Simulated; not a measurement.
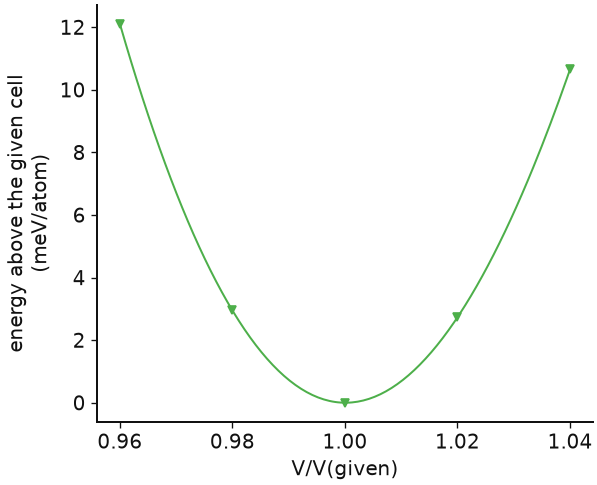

The plot gives the computed energy above the given cell against V/V(given).

Method: plane-wave density functional theory, PAW datasets, Gaussian smearing 0.05 eV: equation of state, the given zero-pressure cell scaled in volume with shape and atoms relaxed (as far as symmetry leaves them free). Level: PBE with D3(BJ)-ATM, no spin polarisation. The state reached is without moments.

Question: For which of these solids was it computed?
A. Hf₂CN, R-3m (No. 166), 12.0 Å³/atom
B. BaSbPt, P-6m2 (No. 187), 29.0 Å³/atom
C. SiC, F-43m (No. 216), 10.3 Å³/atom

Answer: C, SiC: energy above the given cell from 0.00 meV/atom to 12.11 meV/atom. The others give: BaSbPt, energy above the given cell from 0.00 meV/atom to 8.13 meV/atom; Hf₂CN, energy above the given cell from 0.00 meV/atom to 16.58 meV/atom.

For BaSbPt, limits of the calculation: no spin-orbit coupling, which matters for these elements.

For Hf₂CN, limits of the calculation: no spin-orbit coupling, which matters for these elements.

Timing: 15 of the runs behind this (inputs of 2 to 4 atoms) took 0.51 to 14 s of wall time each (median 7 s), on 4 threads of Arm Neoverse V1. The hosts were shared, so the times are rough. The program was a development build.
